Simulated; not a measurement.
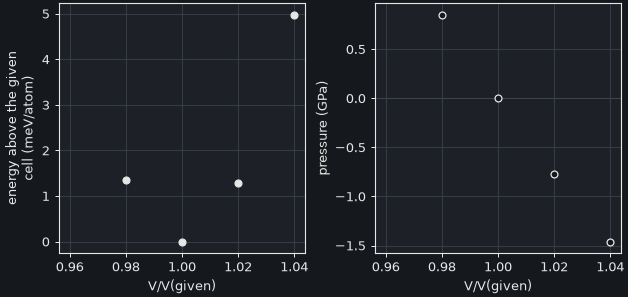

The picture above shows the energy above the given cell and pressure against V/V(given) for Mg₂Sn, space group Fm-3m (No. 225).

Cell as given: a = 4.820 Å, b = 4.820 Å, c = 4.820 Å, α = 60.00°, β = 60.00°, γ = 60.00°; 3 atoms.

How it was computed, with an electronic-structure code: plane-wave density functional theory, PAW datasets, Gaussian smearing 0.05 eV: equation of state, the given cell scaled in volume with shape and atoms relaxed at each volume (as far as symmetry leaves them free); third-order Birch-Murnaghan fit. Level: PBE, no spin polarisation.

```json
{"setting": "PAW set", "value": "soft_2"}
{"setting": "wave cutoff", "value": "420 eV"}
{"setting": "k mesh", "value": "10×10×10"}
{"setting": "symmetry use", "value": "detected"}
```

V(given) is 26.39 Å³/atom.

The point at V/V(given) 0.96 is left out of the plot. What does the calculation give there?

```csv
V/V(given),energy above the given cell (meV/atom),pressure (GPa)
0.96,5.68,1.802
```

Timing: 5 of the runs behind this (PBE single point; inputs of 3 atoms) took 0.9 to 9 s of wall time each (median 1.1 s), on 4 threads of Arm Neoverse V2. The hosts were shared, so the times are rough. The program was a development build.
